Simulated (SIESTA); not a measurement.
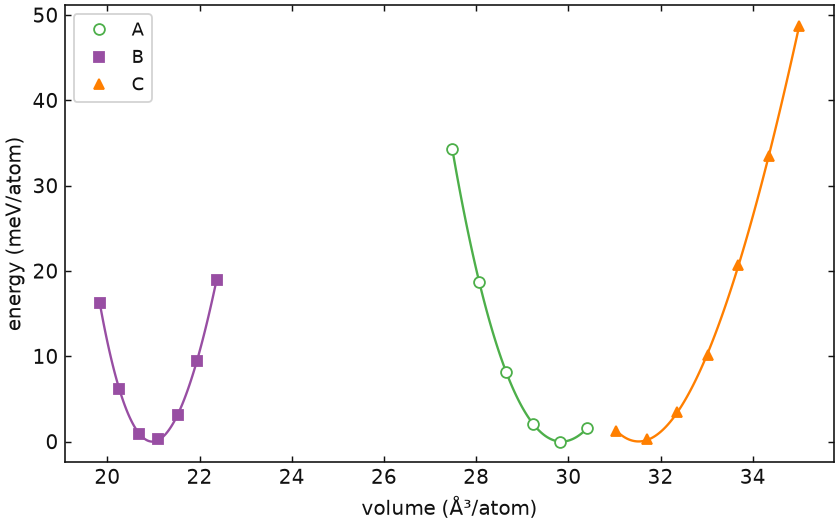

The picture above shows the energy against volume, with one curve for each compound, for In₂SbAs, InSe and Zn₂SeS (all in space group R3m (No. 160)). The labels are replaced by letters.

Computed with SIESTA 5.4.2: DFT in numerical atomic orbitals with pseudopotentials, no spin polarisation; energies at scaled volumes of the given cell, shape and fractions fixed, counted from the fit's minimum, third-order Birch-Murnaghan fit. Level: PBEsol.

occupations Fermi–Dirac; smearing width 0.05 eV; potentials PseudoDojo 0.4 standard, converted to PSML, two zetas on semicore shells.

Question: Which letter stands for which compound?

Answer: A: InSe; B: Zn2SeS; C: In2SbAs.

Keep in mind: mulliken charges of long orbitals; short basis over semicore shells (Zn2SeS); valence orbitals made in semicore potential (Zn2SeS); the atomic fractions, and in a volume scan the shape, are frozen while scaling, which makes layered, chain and framework solids too stiff.

Wall-clock times with 4 atoms in the input: PBEsol single point (6 runs), 5.8 to 7 min each; PBEsol equation of state (3 runs), 11 to 33 min each. They ran on one thread of various AMD EPYC, Arm Neoverse and Intel Xeon processors. Each time covers all that its run computed. The hosts were shared with other jobs.
